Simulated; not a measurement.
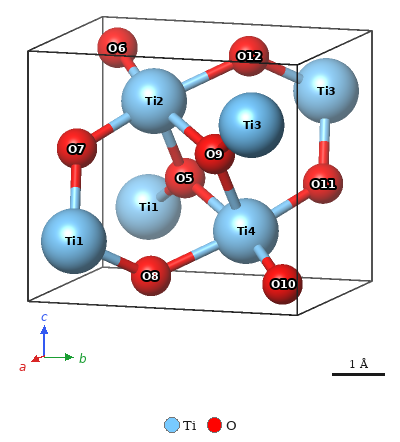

Fig. 1: The input geometry of run A (ball-and-stick view of the cell of the calculation, seen slightly off an axis; atoms are numbered from 1 in the order of the input). Near neighbours in the crystal (not all of them lie inside the picture): Ti has 6 O at 1.87 to 2.06 Å; O has 3 Ti at 1.87 to 2.06 Å.

# Two runs on TiO$_{2}$

System: TiO$_{2}$ (12 atoms in the cell).
Method of run A: DFT, PBE, PAW, plane waves, scalar-relativistic, no spin polarisation.

The structure derives from an entry of the Crystallography Open Database. Text and figures count atoms from 1; the logs count them from 0 in places.

**Input, run A**
```yaml
crystal:
  lattice:
    - [4.5318, 0.0, 0.0]
    - [0.0, 5.5019, 0.0]
    - [0.0, 0.0, 4.9063]
  atoms:
    - { symbol: Ti, position: [0.0, 0.1704, 0.25] }
    - { symbol: Ti, position: [0.5, 0.3296, 0.75] }
    - { symbol: Ti, position: [0.0, 0.8296, 0.75] }
    - { symbol: Ti, position: [0.5, 0.6704, 0.25] }
    - { symbol: O, position: [0.2716, 0.3814, 0.4142] }
    - { symbol: O, position: [0.2284, 0.1186, 0.9142] }
    - { symbol: O, position: [0.7716, 0.1186, 0.5858] }
    - { symbol: O, position: [0.7284, 0.3814, 0.0858] }
    - { symbol: O, position: [0.7284, 0.6186, 0.5858] }
    - { symbol: O, position: [0.7716, 0.8814, 0.0858] }
    - { symbol: O, position: [0.2284, 0.8814, 0.4142] }
    - { symbol: O, position: [0.2716, 0.6186, 0.9142] }
hamiltonian:
  xc: pbe
  pseudopotentials: { kind: paw }
basis:
  ecutwfc: 420
kpoints:
  mp_grid: { grid: [5, 4, 4] }
scf:
  occupations: { method: fermi_dirac, width: 0.02 }
  lower_state_search: "off"
  algorithm: density_mixing
  max_iter: 80
  mixing: { algorithm: msr1, preconditioner: kerker }
output:
  forces: true
  stress: true
```

Launched with:
```bash
dft run input.yaml --threads 2 --pin off --max-ram 5120MiB --backend cpu --events-out ev --progress --plain --runs-dir out
```

Hardware: 2 threads of Arm Neoverse V2, 24 GiB of memory available, shared host.

**Output, shortened to warnings, some set-up lines, iterations and results (run A)**
```
Basis set: ecut = 420 eV, 2409 PW (Γ), exchange–correlation on 64×80×72 points (8 copies of the dense FFT grid, shifted against one another)
Symmetry: 8 space group operations
k-points: 27 of 80
Initial density: superposition of atomic densities (neutral atoms: chi_scale 0, normalization atom), corrected by the library's trained network
[...]
SCF iter   1: F=—  HF=-14554.585062 eV  |F-HF|=—  |Δ(HF+E_count)|=         —  Δρ=3.74e-3  dr2=5.83e-3  ethr=1.77e-3  ⟨swp⟩=5.0  Hψ=6091  notcnv=0
SCF iter   2: F=—  HF=-14554.586217 eV  |F-HF|=—  |Δ(HF+E_count)|=   1.15e-3  Δρ=1.96e-3  dr2=1.52e-3  ethr=6.08e-6  ⟨swp⟩=2.2  Hψ=2473  notcnv=0  defer=161
SCF iter   3: F=—  HF=-14554.586871 eV  |F-HF|=—  |Δ(HF+E_count)|=   6.54e-4  Δρ=9.70e-4  dr2=4.09e-4  ethr=1.58e-6  ⟨swp⟩=2.0  Hψ=2270  notcnv=0  defer=134
SCF iter   4: F=—  HF=-14554.587152 eV  |F-HF|=—  |Δ(HF+E_count)|=   2.81e-4  Δρ=1.30e-4  dr2=1.22e-5  ethr=4.26e-7  ⟨swp⟩=2.0  Hψ=2100  notcnv=0  defer=134
SCF iter   5: F=—  HF=-14554.586955 eV  |F-HF|=—  |Δ(HF+E_count)|=   1.96e-4  Δρ=3.21e-5  dr2=9.07e-7  ethr=1.27e-8  ⟨swp⟩=2.2  Hψ=2363  notcnv=0  defer=134
SCF iter   6: F=-14554.586956 eV  HF=-14554.586956 eV  |F-HF|=2.89e-8  |Δ(HF+E_count)|=   7.23e-7  Δρ=8.21e-6  dr2=9.72e-8  ethr=1.04e-10  ⟨swp⟩=2.9  Hψ=5960  notcnv=0
SCF 1 converged in 6 iterations: F = -14554.586956 eV  dr2 = 9.72e-8
SCF converged after 6 iterations
Free energy (F): -14554.586956 eV
Harris-Foulkes:  -14554.586956 eV  (|F-HF|=2.89e-8)
Internal energy: -14554.586956 eV  (E = F + TS)
E sigma→0 (E₀):  -14554.586956 eV
Fermi energy:    10.381973 eV
--- Per-component energies (eV) ---
  E_band       = -746.056379
  E_kinetic    = 2496.182625
  E_local      = -5971.068201  (includes V_loc(G=0)·N_el)
  E_nonlocal   = 393.857814
  E_hartree    = 2268.127015
  E_xc         = -986.061071
  E_vxc        = -1248.916018  (∫ρ·V_xc dr)
  E_paw        = -5444.607478  (= ΣΔE_a)
  E_vpaw       = -952.373845  (= ΣTr[D̂ρ^β])
  E_aug_tail   = 0.020176  (compensation charges beyond the density's cutoff)
  E_ewald      = -7311.037836
  E_smearing   = -0.000000  (= −TS)
  E_closure    = 0.000000  (closes the sum)
  Σ components = -14554.586956   (vs F -14554.586956, Δ=0.00e0)
--- Forces (eV/Å), atoms counted from 1 ---
  atom   1  Ti    -0.00000000     0.13159378    -0.00000000
  atom   2  Ti     0.00000000    -0.13159378     0.00000000
  atom   3  Ti     0.00000000    -0.13159378    -0.00000000
  atom   4  Ti    -0.00000000     0.13159378     0.00000000
  atom   5  O     -0.00182743    -0.05006216     0.19570783
  atom   6  O      0.00182743     0.05006216     0.19570783
  atom   7  O     -0.00182743     0.05006216    -0.19570783
  atom   8  O      0.00182743    -0.05006216    -0.19570783
  atom   9  O      0.00182743     0.05006216    -0.19570783
  atom  10  O     -0.00182743    -0.05006216    -0.19570783
  atom  11  O      0.00182743    -0.05006216     0.19570783
  atom  12  O     -0.00182743     0.05006216     0.19570783
  max |Σ_I F_I| component: 2.08e-17 eV/Å
--- Stress (GPa, compression-positive) ---
        5.659852       0.000000       0.000000
        0.000000       6.415720       0.000000
        0.000000       0.000000       5.036776
  P = ⅓ Tr σ = 5.7041 GPa (57.041 kbar)
```

For run B the input was changed thus:
```diff
-  mixing: { algorithm: msr1, preconditioner: kerker }
+  mixing: { algorithm: broyden, ndim: 3, beta: 0.3, preconditioner: none }
```

Predict how the results change.

Both reach the same energy, so the change doesn't alter the result. The SCF takes 8 iterations against 6.

**Output, shortened to warnings, some set-up lines, iterations and results (run B)**
```
Basis set: ecut = 420 eV, 2409 PW (Γ), exchange–correlation on 64×80×72 points (8 copies of the dense FFT grid, shifted against one another)
Symmetry: 8 space group operations
k-points: 27 of 80
Initial density: superposition of atomic densities (neutral atoms: chi_scale 0, normalization atom), corrected by the library's trained network
[...]
SCF iter   1: F=—  HF=-14554.584848 eV  |F-HF|=—  |Δ(HF+E_count)|=         —  Δρ=3.74e-3  dr2=5.84e-3  ethr=1.77e-3  ⟨swp⟩=5.0  Hψ=6091  notcnv=0
SCF iter   2: F=—  HF=-14554.585511 eV  |F-HF|=—  |Δ(HF+E_count)|=   6.63e-4  Δρ=2.48e-3  dr2=2.45e-3  ethr=6.08e-6  ⟨swp⟩=2.1  Hψ=2386  notcnv=0  defer=161  κ⁻¹=1.0e0(r=1)
SCF iter   3: F=—  HF=-14554.585915 eV  |F-HF|=—  |Δ(HF+E_count)|=   4.04e-4  Δρ=1.78e-3  dr2=8.32e-4  ethr=2.55e-6  ⟨swp⟩=2.0  Hψ=2238  notcnv=0  defer=134  κ⁻¹=3.3e-2(r=2)
SCF iter   4: F=—  HF=-14554.586914 eV  |F-HF|=—  |Δ(HF+E_count)|=   9.99e-4  Δρ=2.62e-4  dr2=2.81e-5  ethr=8.66e-7  ⟨swp⟩=2.4  Hψ=2474  notcnv=0  defer=134  κ⁻¹=7.8e-4(r=3)
SCF iter   5: F=—  HF=-14554.586950 eV  |F-HF|=—  |Δ(HF+E_count)|=   3.60e-5  Δρ=1.08e-4  dr2=7.69e-6  ethr=2.93e-8  ⟨swp⟩=2.0  Hψ=2643  notcnv=0  defer=134  κ⁻¹=7.1e-3(r=3)
SCF iter   6: F=—  HF=-14554.586954 eV  |F-HF|=—  |Δ(HF+E_count)|=   4.22e-6  Δρ=4.30e-5  dr2=6.78e-7  ethr=8.01e-9  ⟨swp⟩=2.0  Hψ=2095  notcnv=0  defer=134  κ⁻¹=5.1e-3(r=3)
SCF iter   7: F=—  HF=-14554.586956 eV  |F-HF|=—  |Δ(HF+E_count)|=   1.03e-6  Δρ=2.27e-5  dr2=2.09e-7  ethr=7.06e-10  ⟨swp⟩=2.8  Hψ=2332  notcnv=0  defer=134  κ⁻¹=3.0e-3(r=3)
SCF iter   8: F=-14554.586956 eV  HF=-14554.586956 eV  |F-HF|=4.83e-9  |Δ(HF+E_count)|=   3.48e-7  Δρ=2.90e-6  dr2=3.69e-9  ethr=1.04e-10  ⟨swp⟩=4.0  Hψ=4988  notcnv=0
SCF 1 converged in 8 iterations: F = -14554.586956 eV  dr2 = 3.69e-9
SCF converged after 8 iterations
Stability not checked: this state was not tested for a lower state beside it, because the mixer in use, unlike msr1, does not test its closes by its own steps (another_mixer; see scf.mixing.algorithm and scf.lower_state_search)
Free energy (F): -14554.586956 eV
Harris-Foulkes:  -14554.586956 eV  (|F-HF|=4.83e-9)
Internal energy: -14554.586956 eV  (E = F + TS)
E sigma→0 (E₀):  -14554.586956 eV
Fermi energy:    10.382058 eV
--- Per-component energies (eV) ---
  E_band       = -746.047513
  E_kinetic    = 2496.180369
  E_local      = -5971.059746  (includes V_loc(G=0)·N_el)
  E_nonlocal   = 393.855868
  E_hartree    = 2268.121473
  E_xc         = -986.060992
  E_vxc        = -1248.915954  (∫ρ·V_xc dr)
  E_paw        = -5444.606267  (= ΣΔE_a)
  E_vpaw       = -952.371727  (= ΣTr[D̂ρ^β])
  E_aug_tail   = 0.020176  (compensation charges beyond the density's cutoff)
  E_ewald      = -7311.037836
  E_smearing   = -0.000000  (= −TS)
  E_closure    = -0.000000  (closes the sum)
  Σ components = -14554.586956   (vs F -14554.586956, Δ=0.00e0)
--- Forces (eV/Å), atoms counted from 1 ---
  atom   1  Ti    -0.00000000     0.13164250     0.00000000
  atom   2  Ti    -0.00000000    -0.13164250    -0.00000000
  atom   3  Ti    -0.00000000    -0.13164250     0.00000000
  atom   4  Ti    -0.00000000     0.13164250    -0.00000000
  atom   5  O     -0.00188294    -0.05004950     0.19570648
  atom   6  O      0.00188294     0.05004950     0.19570648
  atom   7  O     -0.00188294     0.05004950    -0.19570648
  atom   8  O      0.00188294    -0.05004950    -0.19570648
  atom   9  O      0.00188294     0.05004950    -0.19570648
  atom  10  O     -0.00188294    -0.05004950    -0.19570648
  atom  11  O      0.00188294    -0.05004950     0.19570648
  atom  12  O     -0.00188294     0.05004950     0.19570648
  max |Σ_I F_I| component: 2.78e-17 eV/Å
--- Stress (GPa, compression-positive) ---
        5.659974       0.000000       0.000000
        0.000000       6.416147       0.000000
        0.000000       0.000000       5.037282
  P = ⅓ Tr σ = 5.7045 GPa (57.045 kbar)
```

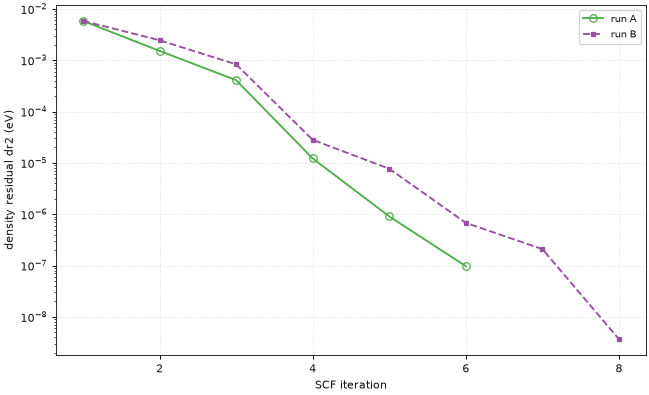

Fig. 2: Convergence of the two runs: density residual dr2 against the SCF iteration. Run A takes 6 iterations in all, and run B takes 8.

**The two runs side by side**

| quantity | run A | run B |
| --- | --- | --- |
| outcome | converged | converged |
| free energy per atom (eV) | −1212.8822 | −1212.8822 |
| pressure (GPa) | 5.70 | 5.70 |
| largest force (eV/Å) | 0.202 | 0.202 |
| SCF iterations | 6 | 8 |
| irreducible k-points | 27 | 27 |
| plane waves at Γ | 2409 | 2409 |
| wall time (shared host) | 4.1 s | 4.8 s |

For both runs: The cell is under a pressure of 5.7 GPa at this level, so it is not at its equilibrium volume.
